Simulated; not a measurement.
**Hf$_{6}$Si$_{6}$O$_{25}$ (charge −2): geometry relaxation (part 1 of 4)**

System: Hf$_{6}$Si$_{6}$O$_{25}$ (defect cell, 37 atoms in the cell, total charge −2).
Method: DFT PBE, scalar-relativistic, plane waves, PAW, no spin polarisation.

The structure derives from a Materials Project entry. It belongs to a series of runs on one base structure; here: O_i, charge -2, atoms relaxed at the host's cell. Figures and captions count atoms from 1; the log counts them from 0 in places.

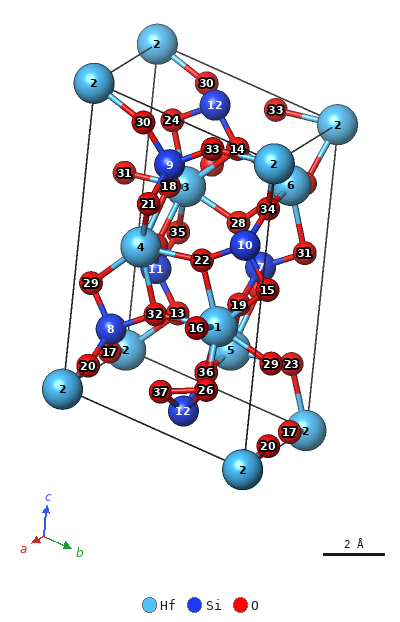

Fig. 1: The structure as given in the input (ball-and-stick view of the cell of the calculation, seen slightly off an axis; atoms are numbered from 1 in the order of the input).

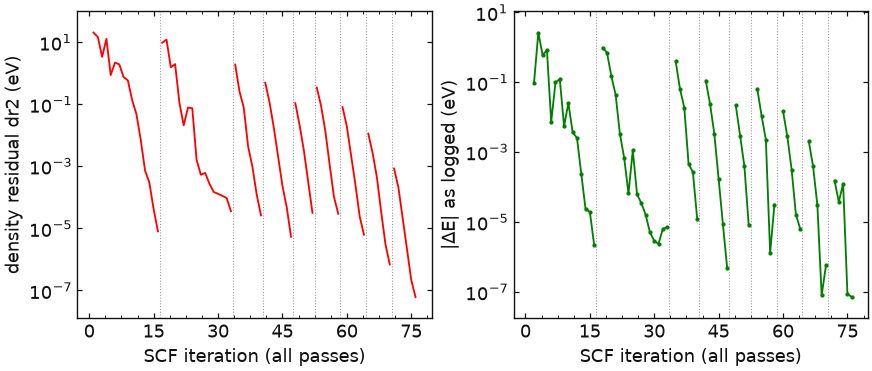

Fig. 2: Convergence of the self-consistent field: density residual dr2 and size of the energy change against the SCF iteration. The dotted lines part the SCF passes of the relaxation: geometry steps, rejected trials and re-solves on a re-selected basis. The 9 passes take 5 to 17 iterations each, 76 in all.

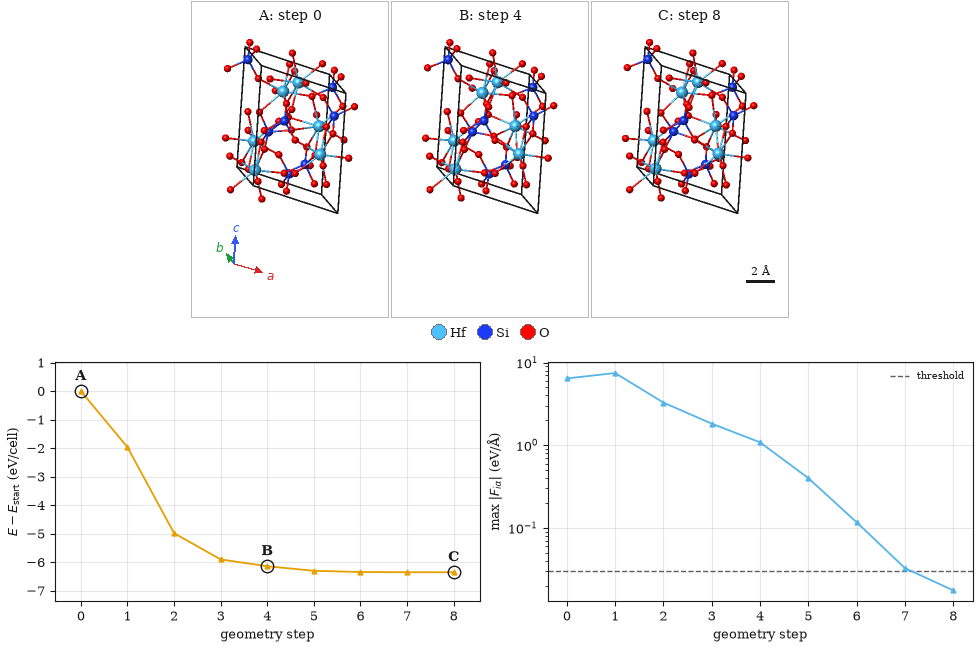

Fig. 3: Frames of the relaxation (ball-and-stick view of the cell of the calculation (origin shifted), with bonded neighbours outside it, seen slightly off an axis) above the curves, on which the letters mark them (the first geometry is step 0 here and step 1 in the log).

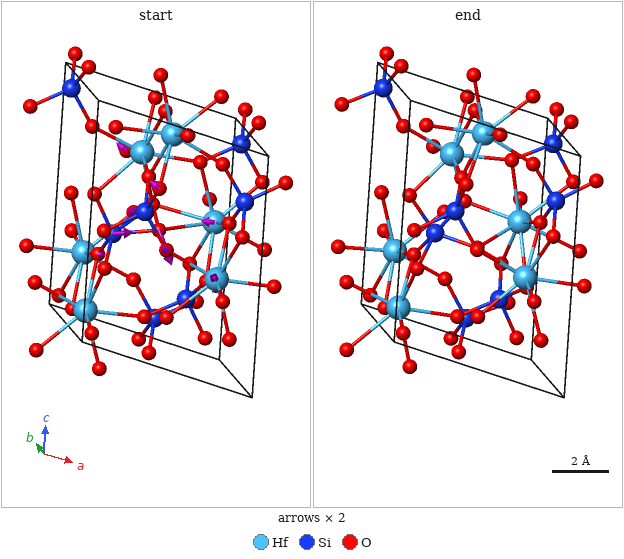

Fig. 4: Before (left) and after (right) the relaxation, at one scale (ball-and-stick view of the cell of the calculation (origin shifted), with bonded neighbours outside it, seen slightly off an axis). The pink arrows give the displacements, magnified 2 times. Over 8 geometry steps the energy falls by 6.350 eV per cell of the calculation. The largest force component goes from 6.4 to 0.018 eV/Å. The atom that moves furthest is O37 (0.70 Å). By element the largest moves are O 0.70 Å, Si 0.38 Å, Hf 0.25 Å. The cell stays as it was. Distances before and after: Hf2–O37 3.400 → 2.670 Å, O26–O37 1.530 → 2.217 Å, Hf5–O36 2.124 → 2.463 Å, Si12–O26 1.977 → 1.775 Å. Near contacts open: O26–O37 (1.53 → 2.22 Å). Among the angles that change: Hf5–O37–Si12 141.6° → 109.9°, O26–Si12–O37 48.4° → 79.2°, O36–Si12–O37 105.5° → 130.6°. (Atoms are counted from 1 in the order of the input.)

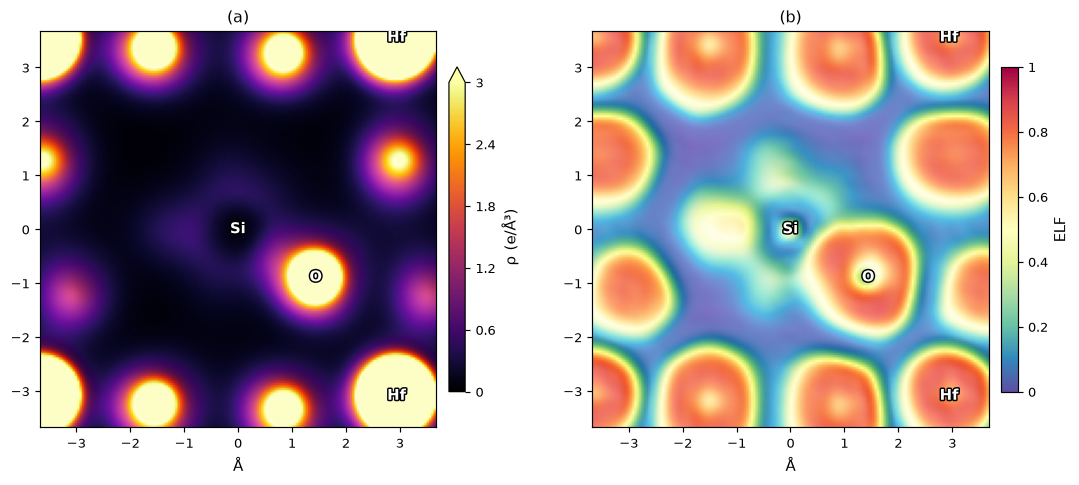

Fig. 5: (a) valence electron density; (b) electron localisation function on the (001) plane of the calculation cell. Atoms in the plane: Hf, Si and O. Si–O (1.70 Å): ρ at the midpoint is about 1.1 e/Å³; the ELF peaks at about 0.85 between the atoms (a shared but strongly polarised pair). Away from the nuclei the density in this plane falls to 0.02 e/Å³ at its lowest. The strong features right at Hf lie inside the PAW spheres (semicore, d or f shells) and say nothing about bonding. The fields are those of the smooth PAW valence density.

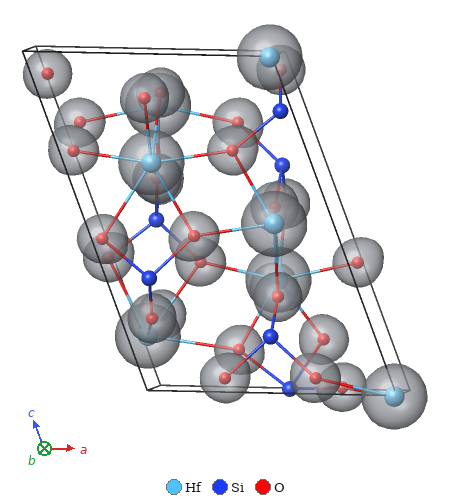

Fig. 6: Isosurface of the valence charge density (pseudo) at 1.5 e/Å³ (grey), seen at an oblique angle. Sticks mark near contacts. The outline is the calculation cell. At this value the density breaks into separate islands; it holds about 65 % of the electrons treated as valence (semicore included). It is pinched off along the Si–O (1.62 Å), Hf–O (2.08 Å), Si–O (1.70 Å) and Si–O (1.77 Å) contacts. On the grid the lowest density along these lines, outside the cores, is 1.1 e/Å³ (Si–O, 1.62 Å), 0.75 e/Å³ (Hf–O, 2.08 Å), 0.84 e/Å³ (Si–O, 1.70 Å) and 0.69 e/Å³ (Si–O, 1.77 Å).

These pictures come from the run below.

### Input
```yaml
crystal:
  lattice:
    - [-6.6449050321, 0.0, 0.0]
    - [0.0, -6.6449050321, 0.0]
    - [3.3224525161, 3.3224525161, 9.0224221621]
  atoms:
    - { symbol: Hf, position: [0.6642591231, 0.6792905443, 0.3365988069] }
    - { symbol: Hf, position: [1.0037246306, -0.0024421507, -0.0036169388] }
    - { symbol: Hf, position: [0.3289323705, 0.327669268, 0.6592211703] }
    - { symbol: Hf, position: [0.7484854924, 0.255766228, 0.4963205343] }
    - { symbol: Hf, position: [0.0881183367, 0.5807977186, 0.1603605114] }
    - { symbol: Hf, position: [0.413756787, 0.9123008654, 0.8278745224] }
    - { symbol: Si, position: [0.2452792591, 0.7435642058, 0.4945616265] }
    - { symbol: Si, position: [0.5835650382, 0.0908091832, 0.1639815238] }
    - { symbol: Si, position: [0.9207289722, 0.4168253821, 0.8300560215] }
    - { symbol: Si, position: [0.8316899367, 0.8340324499, 0.6648300958] }
    - { symbol: Si, position: [0.1697897402, 0.1658602994, 0.3281897954] }
    - { symbol: Si, position: [0.487844676, 0.4894100962, -0.0115452491] }
    - { symbol: O, position: [0.1137540351, 0.2880693539, 0.20670088] }
    - { symbol: O, position: [0.4371037414, 0.6178337216, 0.8725048005] }
    - { symbol: O, position: [0.7750798124, 0.9594495725, 0.5446171681] }
    - { symbol: O, position: [0.0018795726, 0.6751785954, 0.3744064874] }
    - { symbol: O, position: [0.3413694602, 0.019027368, 0.0403185417] }
    - { symbol: O, position: [0.6737154496, 0.3469372115, 0.7101623408] }
    - { symbol: O, position: [0.3695161244, 0.6890686169, 0.374012932] }
    - { symbol: O, position: [0.7097263293, 0.0287602514, 0.0439981037] }
    - { symbol: O, position: [0.0343854366, 0.3630797883, 0.7021689538] }
    - { symbol: O, position: [0.7636799157, 0.5914679422, 0.5429638223] }
    - { symbol: O, position: [0.1198771653, 0.9216399615, 0.2087950704] }
    - { symbol: O, position: [0.4053343581, 0.2454452581, 0.8642077909] }
    - { symbol: O, position: [0.4114230982, 0.2308709753, 0.4526363758] }
    - { symbol: O, position: [0.745114029, 0.6798529057, 0.1404193171] }
    - { symbol: O, position: [0.0765540339, 0.8804701688, 0.7821850308] }
    - { symbol: O, position: [0.3125343692, 0.623087928, 0.6166819941] }
    - { symbol: O, position: [0.634301968, 0.9746623044, 0.2900122029] }
    - { symbol: O, position: [1.0024477024, 0.2807580587, 0.9427225896] }
    - { symbol: O, position: [0.3040229626, 0.9885686976, 0.6123472498] }
    - { symbol: O, position: [0.6424612476, 0.3363958161, 0.2838992944] }
    - { symbol: O, position: [0.97713346, 0.6540071928, 0.9509287646] }
    - { symbol: O, position: [0.7089315699, 0.8973578269, 0.7856844193] }
    - { symbol: O, position: [0.0396717009, 0.2232103432, 0.4451666739] }
    - { symbol: O, position: [0.3814877336, 0.5552375119, 0.1182376892] }
    - { symbol: O, position: [0.7418793863, 0.4374708231, 1.0704638252] }
  host:
    lattice:
      - [-3.3224525161, 3.3224525161, 3.007474054]
      - [3.3224525161, -3.3224525161, 3.007474054]
      - [3.3224525161, 3.3224525161, -3.007474054]
    atoms:
      - { symbol: Hf, position: [0.0, 0.0, 0.0] }
      - { symbol: Hf, position: [0.75, 0.25, 0.5] }
      - { symbol: Si, position: [0.25, 0.75, 0.5] }
      - { symbol: Si, position: [0.5, 0.5, 0.0] }
      - { symbol: O, position: [0.1347298444, 0.3189389224, 0.815790922] }
      - { symbol: O, position: [0.0689389224, 0.7531480004, 0.684209078] }
      - { symbol: O, position: [0.0689389224, 0.3847298444, 0.315790922] }
      - { symbol: O, position: [0.5031480004, 0.3189389224, 0.184209078] }
      - { symbol: O, position: [0.6810610776, 0.4968519996, 0.815790922] }
      - { symbol: O, position: [0.6152701556, 0.9310610776, 0.684209078] }
      - { symbol: O, position: [0.2468519996, 0.9310610776, 0.315790922] }
      - { symbol: O, position: [0.6810610776, 0.8652701556, 0.184209078] }
total_charge: -2
basis:
  ecutwfc: 420
  xc_grid: 2
kpoints:
  mp_grid: { grid: [2, 2, 2], shift: [0.0, 0.0, 0.0] }
hamiltonian:
  xc: pbe
scf:
  occupations: { method: gaussian, width: 0.02 }
output:
  forces: true
  stress: false
  eigenvalues: true
  charged_corrections:
    defect_position: [0.70833333, 0.5, 0.91666667]
    epsilon: [[12.6894, 0.0, 0.0], [0.0, 12.6894, 0.0], [0.0, 0.0, 12.4844]]
  write_density: true
  write_potential: true
  elf: true
  volumetric_format: npy
relax:
  adjacent_minimum: "off"
  f_tol: 0.03
  max_steps: 40
```

Launched with:
```bash
dft run input.yaml --threads 8 --pin off --max-ram 16384MiB --backend cpu --events-out ev --progress --plain --runs-dir out
```

### The program's output
```
Engine: dft, aarch64-unknown-linux-gnu
Pseudopotentials: kind: paw
Pseudopotential: Hf, paw, valence charge 26, recommended cutoff 420 eV (normal), Hf.paw
Pseudopotential: Si, paw, valence charge 4, recommended cutoff 420 eV (normal), Si.paw
Pseudopotential: O, paw, valence charge 6, recommended cutoff 420 eV (normal), O.paw
Functional definition: PBE
  parameter kappa = 0.804
  parameter beta = 0.06672455060314922
  exchange = pbe_x(kappa = kappa, mu = beta*pi^2/3)
  correlation = pbe_c(beta = beta)
Crystal: 37 atoms, lattice volume = 398.383 Å³
Basis set: ecut = 420 eV, 7671 PW (Γ), exchange–correlation on 90×90×144 points (8 copies of the dense FFT grid, shifted against one another)
Bands: 203, of which v1, the nominal top of the filled ones, is band 166 counted from 1 (165 counted from 0)
Symmetry: 1 space group operations
Space group: P1 (ITA 1), of the structure as read, at distance tolerance 7.4e-5 Å
k-points: 8
Non-local potential: Hf, projectors of the file, l = 0: 3, l = 1: 2, l = 2: 2, l = 3: 3
Non-local potential: Si, projectors of the file, l = 0: 2, l = 1: 2, l = 2: 2
Non-local potential: O, projectors of the file, l = 0: 2, l = 1: 2, l = 2: 1
PAW form: soft (Blöchl's): semilocal exchange-correlation on the pseudo side does not see the compensation charge
PAW one-centre angular grid: Hf, 590 points (default); XC on 64 Gauss nodes
PAW one-centre angular grid: Si, 110 points (default); XC on 64 Gauss nodes
PAW one-centre angular grid: O, 110 points (default); XC on 64 Gauss nodes
Initial density: superposition of atomic densities (neutral atoms scaled as one to the charged cell's electrons: chi_scale 0, normalization atom), corrected by the library's trained network
Initial wavefunctions: pseudopotential atomic-orbital guess
Functional: x = pbe(κ = 0.804, μ = 0.2195149727645171), c = pbe(β = 0.06672455060314922)
SCF iter   1: F=—  HF=-112350.472761 eV  |F-HF|=—  |Δ(HF+E_count)|=         —  Δρ=6.29e-2  dr2=2.03e1  ethr=1.77e-3  ⟨swp⟩=6.0  Hψ=6442  notcnv=0  defer=41
preconditioner: auto → Resta (q_TF=auto, 2.647 Å⁻¹)  ε∞=4.8  [insulator: Δε(μ)=1.206 eV  Ē_g=17.180 eV  σ=0.020 eV  W_gap=1.00  n_scr=118 (ndim 8)  ℏωp=33.3 eV  f_vac=0.044  D(μ)=0.00/eV (n_scr^D=0)  ε∞_Penn≈4.8]
SCF iter   2: F=—  HF=-112350.570078 eV  |F-HF|=—  |Δ(HF+E_count)|=   9.73e-2  Δρ=5.66e-2  dr2=1.46e1  ethr=1.77e-3  ⟨swp⟩=3.0  Hψ=3064  notcnv=0  defer=256
SCF iter   3: F=—  HF=-112347.923442 eV  |F-HF|=—  |Δ(HF+E_count)|=    2.65e0  Δρ=2.68e-2  dr2=3.35e0  ethr=1.77e-3  ⟨swp⟩=2.5  Hψ=3077  notcnv=0  defer=235
SCF iter   4: F=—  HF=-112348.518542 eV  |F-HF|=—  |Δ(HF+E_count)|=   5.95e-1  Δρ=4.82e-2  dr2=1.28e1  ethr=1.01e-3  ⟨swp⟩=2.6  Hψ=3077  notcnv=0  defer=234  recentre
SCF iter   5: F=—  HF=-112347.679025 eV  |F-HF|=—  |Δ(HF+E_count)|=   8.40e-1  Δρ=8.39e-3  dr2=8.70e-1  ethr=1.01e-3  ⟨swp⟩=2.0  Hψ=1945  notcnv=0  defer=244
SCF iter   6: F=—  HF=-112347.671671 eV  |F-HF|=—  |Δ(HF+E_count)|=   7.35e-3  Δρ=1.79e-2  dr2=2.19e0  ethr=2.62e-4  ⟨swp⟩=2.1  Hψ=1919  notcnv=0  defer=236  recentre
SCF iter   7: F=—  HF=-112347.770390 eV  |F-HF|=—  |Δ(HF+E_count)|=   9.87e-2  Δρ=1.43e-2  dr2=1.92e0  ethr=2.62e-4  ⟨swp⟩=4.2  Hψ=2649  notcnv=0  defer=238
SCF iter   8: F=—  HF=-112347.647378 eV  |F-HF|=—  |Δ(HF+E_count)|=   1.23e-1  Δρ=9.11e-3  dr2=7.48e-1  ethr=2.62e-4  ⟨swp⟩=2.9  Hψ=1741  notcnv=0  defer=242
SCF iter   9: F=—  HF=-112347.641857 eV  |F-HF|=—  |Δ(HF+E_count)|=   5.52e-3  Δρ=6.70e-3  dr2=5.84e-1  ethr=2.25e-4  ⟨swp⟩=2.6  Hψ=1753  notcnv=0  defer=243
SCF iter  10: F=—  HF=-112347.616514 eV  |F-HF|=—  |Δ(HF+E_count)|=   2.53e-2  Δρ=3.25e-3  dr2=1.35e-1  ethr=1.76e-4  ⟨swp⟩=1.4  Hψ=1445  notcnv=0  defer=243
SCF iter  11: F=—  HF=-112347.612815 eV  |F-HF|=—  |Δ(HF+E_count)|=   3.70e-3  Δρ=2.33e-3  dr2=4.71e-2  ethr=4.06e-5  ⟨swp⟩=2.2  Hψ=1482  notcnv=0  defer=243
SCF iter  12: F=—  HF=-112347.610266 eV  |F-HF|=—  |Δ(HF+E_count)|=   2.55e-3  Δρ=9.13e-4  dr2=6.98e-3  ethr=1.42e-5  ⟨swp⟩=1.5  Hψ=1456  notcnv=0  defer=240
SCF iter  13: F=—  HF=-112347.610023 eV  |F-HF|=—  |Δ(HF+E_count)|=   2.42e-4  Δρ=3.50e-4  dr2=7.30e-4  ethr=2.10e-6  ⟨swp⟩=1.4  Hψ=1615  notcnv=0  defer=234
SCF iter  14: F=—  HF=-112347.610000 eV  |F-HF|=—  |Δ(HF+E_count)|=   2.34e-5  Δρ=1.99e-4  dr2=2.98e-4  ethr=2.20e-7  ⟨swp⟩=2.0  Hψ=2335  notcnv=0  defer=234
SCF iter  15: F=—  HF=-112347.609980 eV  |F-HF|=—  |Δ(HF+E_count)|=   1.95e-5  Δρ=6.30e-5  dr2=4.16e-5  ethr=8.97e-8  ⟨swp⟩=2.0  Hψ=2230  notcnv=0  defer=234
SCF iter  16: F=-112347.609973 eV  HF=-112347.609978 eV  |F-HF|=5.20e-6  |Δ(HF+E_count)|=   2.24e-6  Δρ=3.24e-5  dr2=8.04e-6  ethr=6.78e-9  ⟨swp⟩=16.5  Hψ=14792  notcnv=0
SCF 1 converged in 16 iterations: F = -112347.609973 eV  dr2 = 8.04e-6
  greatest PAW one-centre occupation: 0.999 electrons in one spin orbital (limit 2), on the Hf atom at site 4 (counted from 0), in its partial waves of l = 0
relax step   1: F+E_penalty+E_count = -112347.60997305 eV  Δ(F+E_penalty+E_count) = +0.000e0 eV  max|allowed force component| = 6.416e0 eV/Å  Δτ_max = 0.0000 Å  (16 SCF iters, dr2 threshold 2.25e-5 eV, accepted)
Initial density: handed on by an earlier stage of this run
Initial wavefunctions: those handed on with the density
iter 1 solved again at ethr=2.89e-3 eV; its pass at ethr=3.10e-3 eV (dr2=9.59e0 eV) is discarded
```

The PBE relaxation behind this (37 atoms in its input) took 1.7 min on 8 threads of Arm Neoverse V1, with a peak memory of 2.8 GiB. The machine was shared, and the program was a development build.
